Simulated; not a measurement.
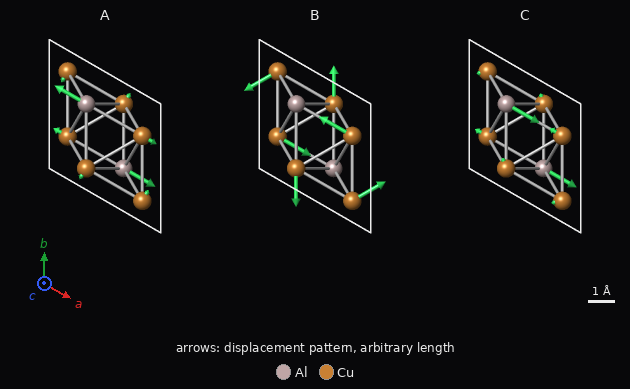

Modes of solid AlCu3, space group P6₃/mmc (No. 194), at the zone centre (one member of each degenerate set). The green arrows give the relative displacements of the atoms. The picture is a ball-and-stick view of the cell of the calculation, seen along the c axis.

All numbers below come from DFT PBEsol, scalar-relativistic, plane waves, PAW.

The frequencies depend somewhat on the k-mesh and the smearing.

### Which are infrared-active and which Raman-active?

A is E₂g, Raman-active by symmetry (308 cm⁻¹). B is A₂g, silent by symmetry (neither infrared- nor Raman-active) (130 cm⁻¹). C is E₁u, infrared-active by symmetry (296 cm⁻¹). The crystal has a centre of inversion, so no mode is both. In a metal the free carriers screen the infrared response.

A run of the PBEsol phonon calculation behind this took 58 min of wall time on 4 threads of Arm Neoverse V2, with a peak memory of 8.2 GiB. The host was shared, and the program was a development build.
